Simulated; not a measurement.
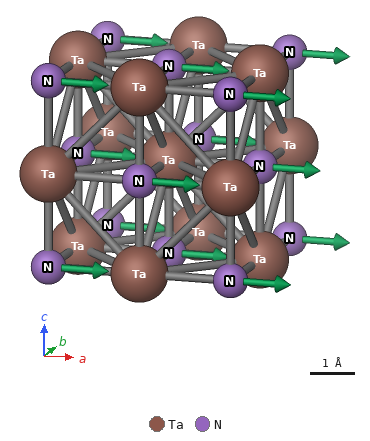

One vibrational mode of a crystal of TaN relaxed at 1 GPa at the zone centre. The green arrows give the relative displacements of the atoms. A ball-and-stick model of the conventional cell (4 times the calculation's cell), seen slightly off an axis. Lengths and directions refer to the drawn axes.

Computed with DFT PBEsol, scalar-relativistic, plane waves, PAW.

Input
```yaml
crystal:
  lattice:
    - [0.0, 2.1864228568, 2.1864228568]
    - [2.1864228568, 0.0, 2.1864228568]
    - [2.1864228568, 2.1864228568, 0.0]
  atoms:
    - { symbol: Ta, position: [0.5, 0.5, 0.5] }
    - { symbol: "N", position: [0.0, 0.0, 0.0] }
basis:
  ecutwfc: 420
kpoints:
  mp_grid: { grid: [16, 16, 16] }
hamiltonian:
  xc: pbesol
scf:
  occupations: { method: fermi_dirac, width: 0.15 }
output:
  eigenvalues: true
phonons:
  method: dfpt
  eigenvectors: true
```

Command:
```bash
dft run input.yaml --threads 1 --pin off --max-ram 3072MiB --backend cpu --events-out ev --progress --plain --runs-dir out
```

The frequencies depend somewhat on the k-mesh and the smearing.

### Give the symmetry, activity and frequency of this mode.

This is the T₁u mode (triply degenerate; one member of the set is drawn) at 414 cm⁻¹, the only optical level, infrared-active by symmetry. The N sublattice moves against the Ta sublattice, along a; it stretches short N–Ta bonds (2.19 Å); the kinetic energy is shared as N 93 %, Ta 7 %. In this calculation the crystal has no gap, so free carriers would screen its infrared response.

Timing: the PBEsol phonon run behind this needed 13 s on one thread of AMD EPYC 9R45 (Zen 5), with a peak memory of 0.66 GiB. The host was shared, so the time is rough. The program was a development build.
